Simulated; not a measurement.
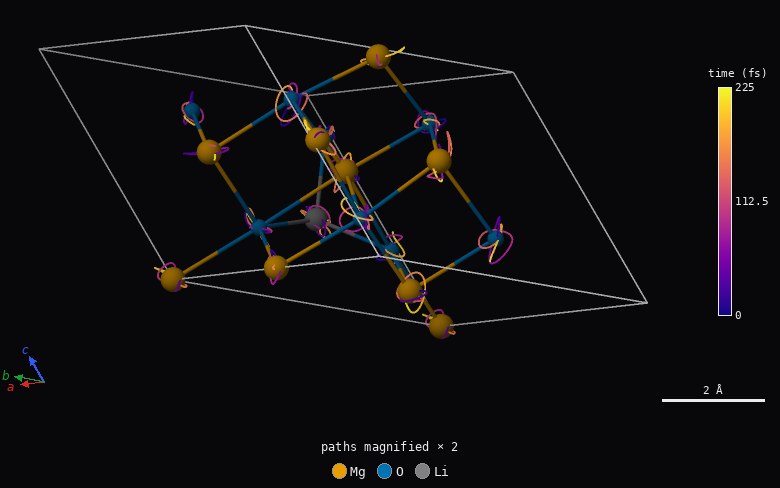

First-principles dynamics of MgO with an interstitial Li (17 atoms in the cell), 225 fs long. Lines trace each atom's path, coloured by time; spheres stand at the starting positions. The excursions are magnified 2 times. Seen from a free direction in the reduced simulation cell.

Computed with an electronic-structure code, DFT PBEsol, scalar-relativistic, plane waves, PAW. Run with plane-wave cutoff 420 eV; k-point mesh 2 × 2 × 2; Fermi-Dirac smearing 0.05 eV; spin collinear; low-accuracy preset; constant energy (NVE); velocities drawn for 2400 K; time step 1.5 fs.

Q: Describe the motion.

A: In the second half of the run the atoms are, in the root-mean-square, this far from where they began (common drift taken out): Mg 0.15 Å, O 0.14 Å, Li 0.13 Å. That is small against the typical shortest distance between atoms in the first frame, about 1.9 Å: the atoms vibrate about their sites and the arrangement holds. Over the second half the temperature averages 1195 K (spread ±144 K). The first frame carries almost no forces, so kinetic energy first flows into potential energy: the temperature drops from 2400 to 489 K within 12 fs, and without a thermostat its mean stays below the start. The potential energy in the second half lies on average 149 meV per atom above the first frame. The total energy stays between −0.06 and 3.7 meV per atom of its start. A straight-line fit has a slope that amounts to +3.2 meV per atom over 225 fs (2.2 % of the mean kinetic energy), its mean offset in the second half is 1.8 %, and the ripple about the line is 1.1 % of the kinetic energy's fluctuation. That is tolerable for a short run, though not tight (an offset or drift over 2 % of the kinetic energy, or a ripple over 7 %). The self-consistency threshold is loose, so the forces are noisy.

Limits of the set-up: the k-point mesh may be coarse for a cell with partly filled bands; the program's low-accuracy preset was used; the periodic images lie only 5.5 Å apart, so the values are limited by the cell's size.

Cost: 27 min on 1 thread of Arm Neoverse V1 (shared host), peak memory 0.5 GiB.

PAW datasets: the set soft_1.
